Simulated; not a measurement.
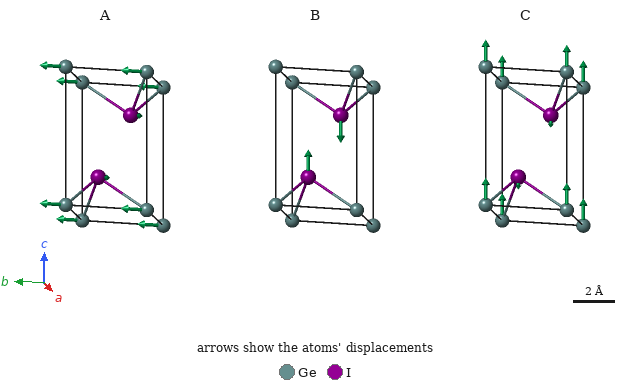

Three optical modes of a crystal of GeI2 at the zone centre, in no order (one member of each degenerate set). Displacements are drawn as green arrows; their common scale and sign are arbitrary. The picture is a ball-and-stick view of the cell of the calculation, seen from a free direction.

Level of theory: DFT PBEsol, scalar-relativistic, plane waves, PAW. Set-up: plane-wave cutoff 420 eV; k-point mesh 6 × 6 × 4; occupations gaussian; smearing width 0.05 eV; no spin polarisation.

Frequencies are those without the non-analytic (LO–TO) term.

Order them from the lowest to the highest frequency (imaginary ones first).

A (80 cm⁻¹), B (100 cm⁻¹), C (176 cm⁻¹). A, E_u: The Ge sublattice moves against the I sublattice, along b; the kinetic energy is shared as Ge 78 %, I 22 %. B, A₁g: The Ge atoms stay at rest; all motion is along c; atoms of one kind move against one another, with no net shift of their sublattice. C, A₂u: The Ge sublattice moves against the I sublattice, along c; the kinetic energy is shared as Ge 78 %, I 22 %.

The PBEsol phonon run behind this needed 17 s on 2 threads of Arm Neoverse V2, with a peak memory of 0.43 GiB. The command was `dft run input.yaml --threads 2 --pin off --max-ram 5120MiB --backend cpu --events-out ev --progress --plain --runs-dir out`. The host was shared, so the time is rough. The program was a development build.
